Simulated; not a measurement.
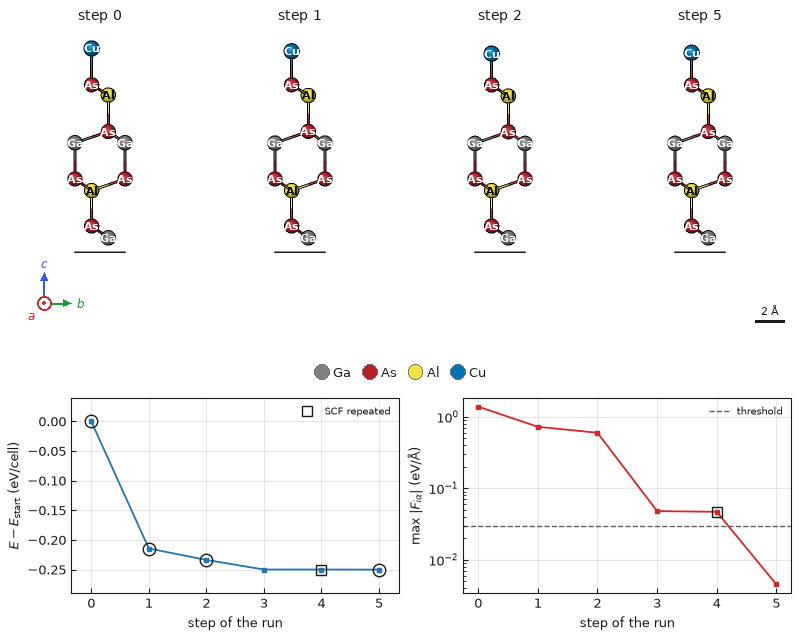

Frames of a constrained relaxation of a slab of composition Al2Ga2CuAs4 (cut from the R3m phase), marked on the history of the run. A ball-and-stick model of the 2 × 1 repeat of the cell, outlined in the plane, without the vacuum, seen along the a axis.

Case: Cu put at a top As site. The slab is the (0 0 1) face of AlGaAs2 with Cu on it. 4 atoms are held fixed.

All numbers below come from an electronic-structure code, DFT PBEsol, scalar-relativistic, plane waves, PAW. Settings: plane-wave cutoff 420 eV; k-point mesh 9 × 9 × 1; occupations gaussian; smearing width 0.05 eV; collinear spin; dipole correction; atoms relaxed in a fixed cell; force threshold 0.03 eV/Å; at most 70 steps.

Q: Describe the path.

A: After 4 accepted moves (5 points after the start) the energy has fallen by 0.250 eV per cell of the calculation. Largest force component: 1.4 eV/Å at the start, 0.0045 eV/Å at the end. 1 step only repeated the SCF at the same geometry. The Cu atom moves most: 0.29 Å along the normal (−c). By element the largest moves are Cu 0.29 Å, Al 0.06 Å, Ga 0.04 Å, As 0.01 Å. The lattice vectors keep their values. Among the contacts that change: As–Cu 2.520 → 2.236 Å, Al–As 2.533 → 2.477 Å, As–Ga 2.510 → 2.469 Å, Al–As 2.423 → 2.437 Å. The run may lie on a higher electronic state than the lowest, so the end point isn't shown to be the ground-state structure. Cost: 7.7 min on 2 threads of Intel(R) Xeon(R) Processor @ 2.70GHz (shared host), peak memory 1.1 GiB. From step 0 to 1: the Cu atom moves most (0.19 Å), energy −0.214 eV per cell of the calculation. From step 1 to 2: the Cu atom moves most (0.16 Å), energy −19.3 meV per cell of the calculation. From step 2 to 5: the Cu atom moves most (0.06 Å), energy −16.4 meV per cell of the calculation.

```csv
step,"E − E(0), meV/atom","largest force component, eV/Å",note
0,0.00,1.3902,
1,-23.81,0.7259,
2,-25.95,0.5996,
3,-27.75,0.0480,
4,-27.75,0.0469,"same geometry, SCF repeated"
5,-27.76,0.0045,
```

Limits of the set-up: the periodic images lie only 4.0 Å apart, so the values are limited by the cell's size.
